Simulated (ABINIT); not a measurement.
The calculation's input:

```
# Pseudopotentials
pp_dirpath "./"
pseudos "Ga.GGA_PBE-JTH.xml, Ca.GGA_PBE-JTH.xml, Si.GGA_PBE-JTH.xml, H.GGA_PBE-JTH.xml"

# Structure
acell 3*1.0
rprim
     7.7310585485     0.0000000000     0.0000000000
    -3.8655292742     6.6952931011     0.0000000000
     0.0000000000     0.0000000000     9.0003875864
ntypat 4
znucl 31 20 14 1
natom 4
typat 1 2 3 4
xred
     0.0071420000     0.0041160000     0.5596200000
     0.3426050000     0.6739740000    -0.0039970000
     0.6586760000     0.3355890000     0.4299950000
     0.0004660000     0.0064040000     0.9189040000
chkprim 0
chksymtnons 0
tolsym 1.0e-6

# Plane-wave basis
ecut 25.0
pawecutdg 47.0

# k points
kptopt 1
ngkpt 8 8 6
nshiftk 1
shiftk 0.0 0.0 0.0

# Exchange and correlation
ixc 11

# Bands and occupations
nband 18
occopt 3
tsmear 0.05 eV

# SCF cycle
nstep 100
tolvrs 1.0e-9

# Output
iomode 3
prtwf 0
prteig 0
prtebands 0
enunit 2
prtden 1
prtvha 1
prtvclmb 1
prtpot 1
```

Command:

```sh
abinit run.abi > log 2>&1
```

Below, planes, directions and counts refer to the conventional cell (a = 4.09 Å, b = 4.09 Å, c = 4.76 Å, α = 90.00°, β = 90.00°, γ = 120.00°).

Space group P1; not relaxed (largest force 0.6 eV/Å).

The calculation used ABINIT, Kohn-Sham DFT of a periodic cell, PBE, JTH PAW PBE v2.0.

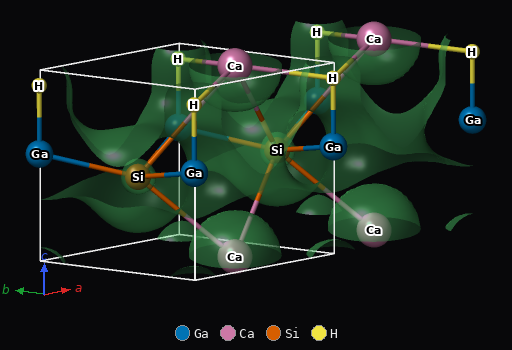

CaGaSiH. Isosurface of the valence charge density (pseudo) at 0.2 e/Å³ (green), seen at an oblique angle. Sticks mark near contacts.

Core electrons are frozen (PAW), and the valence fields are smoothed inside the atomic spheres.

How is the density connected at this value?

Answer. At this value the density is joined into sheets; it holds about 85 % of the electrons treated as valence. It bridges the shortest Ga–H (1.71 Å) and Ga–Si (2.39 Å) contacts, where the density stays above the isovalue. It is pinched off along the shortest Ca–H (2.36 Å) and Ca–Si (3.11 Å) contacts. On the grid the lowest density along these lines, outside the cores, is 0.54 e/Å³ (Ga–H, 1.71 Å), 0.14 e/Å³ (Ca–H, 2.36 Å), 0.47 e/Å³ (Ga–Si, 2.39 Å) and 0.12 e/Å³ (Ca–Si, 3.11 Å).

Metal or insulator at this level of theory?

Answer. It is gapped, with a Kohn–Sham gap of 0.32 eV at the computed k-points, an upper bound to the gap of this method.

Run time: the PBE single point behind this (4 atoms in its input) took 8.2 min (wall time) on one thread of Arm Neoverse V1. The host was shared with other jobs.
